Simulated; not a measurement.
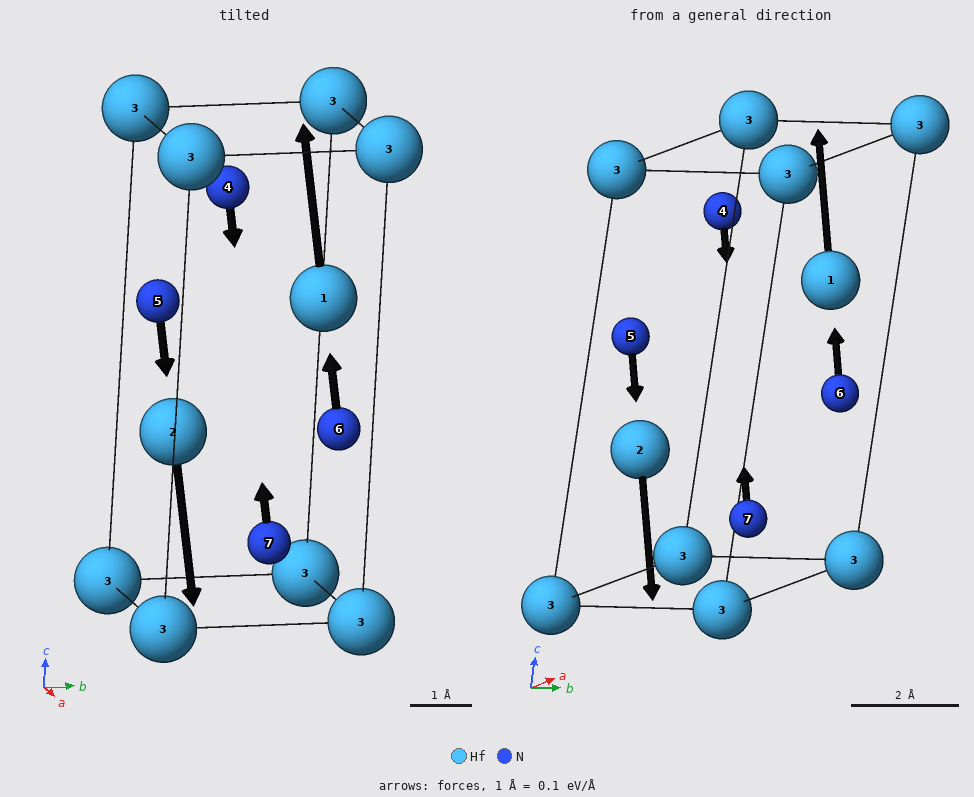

Figure: spheres-only view slightly off an axis and from a general direction. The cell (the run's own, in a reduced setting) is outlined; an atom on or near a face, edge or corner is repeated at each equivalent position. The arrows are the computed forces on the atoms.

System: Hf₃N₄. All computed values are from DFT, PBE with spin-orbit coupling, plane waves, PAW. Settings: a basis cut at 420 eV, k-points about 0.27 Å⁻¹ apart, Fermi-Dirac smearing of 0.02 eV, no moments seeded, so the run stays non-magnetic, spinor wavefunctions.

> Would an optimiser stop at this geometry?

No. The atoms still feel forces of up to about 0.25 eV/Å, far above a usual threshold of 0.01 to 0.03 eV/Å.

> Name the atom under the greatest force.

Hf1 and Hf2, about 0.25 eV/Å.

It goes back to a structure listed in the Materials Project. Earlier steps of the study may have refined or changed the cell and positions. It went into a calculation with the program.

Timing: the run behind this (7 atoms in its input) took 65 s of wall time on 4 threads of AMD EPYC (Zen 3), with a peak memory of 1.5 GiB. The host was shared with other jobs. The program was a development build.
